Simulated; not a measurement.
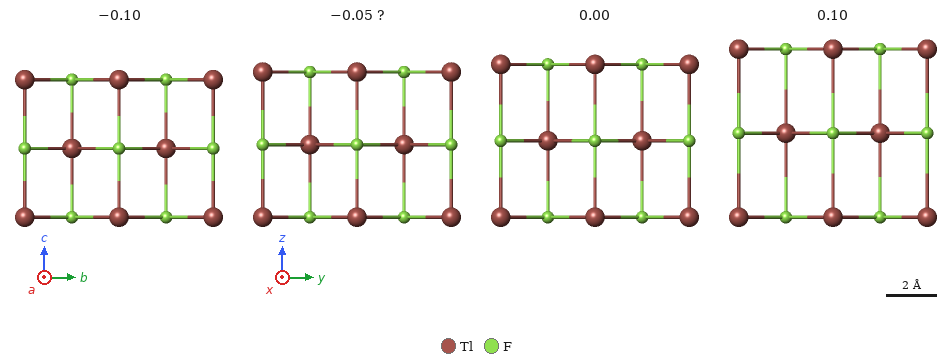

Energy scan for solid TlF (I4/mmm), in which the cell is strained along z alone, with the atoms kept at their fractional coordinates. x, y and z are the Cartesian axes of the input. Style: ball-and-stick. Shown: the conventional cell (2 times the calculation's cell), repeated 2 × 2 × 1 with one cell outlined, along the a axis. Lengths and directions refer to the drawn axes.

Computed with DFT r2SCAN, scalar-relativistic, plane waves, PAW. Set-up: plane-wave cutoff 500 eV; k-point mesh 10 × 10 × 10; occupations gaussian; smearing width 0.05 eV; no spin polarisation. Energies (free energies at the smearing named) are counted from the cell as listed in its source, which wasn't relaxed.

```json
{"strain": "−0.100", "E − E(ref) (meV/atom)": "−1.2"}
{"strain": "−0.075", "E − E(ref) (meV/atom)": "−8.5"}
{"strain": "−0.050", "E − E(ref) (meV/atom)": "?"}
{"strain": "−0.025", "E − E(ref) (meV/atom)": "−6.2"}
{"strain": "0.000", "E − E(ref) (meV/atom)": "0.0"}
{"strain": "0.025", "E − E(ref) (meV/atom)": "8.1"}
{"strain": "0.050", "E − E(ref) (meV/atom)": "17.2"}
{"strain": "0.075", "E − E(ref) (meV/atom)": "26.9"}
{"strain": "0.100", "E − E(ref) (meV/atom)": "36.7"}
```

Fill in the missing row.

Answer. A straight line between the two neighbours gives −7.4 meV/atom. A cubic through the four nearest rows (−0.100, −0.075, −0.025, 0.000) gives, with Lagrange weights, (−0.1667)(−1.2) + (0.6667)(−8.5) + (0.6667)(−6.2) + (−0.1667)(0.0) = −9.6 meV/atom. The calculation gives −9.6 meV/atom, so the cubic is right to the digits shown and the straight line 2.2 meV/atom too high, as the curve bends upwards here.

The whole profile:

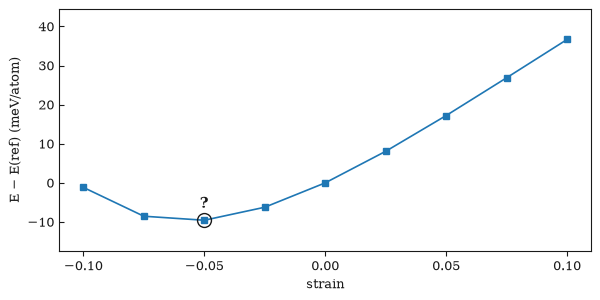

Run times: 9 of the runs behind this (r2SCAN single point; inputs of 2 atoms) needed 7.8 to 11 s of wall time each (median 9.3 s), on one thread of Arm Neoverse V1 (where recorded). Launch command of the longest: `dft run input.yaml --threads 1 --pin off --max-ram 1228MiB --backend cpu --events-out ev --progress --plain --runs-dir out`. Some hosts were shared with other jobs. The program was a development build.
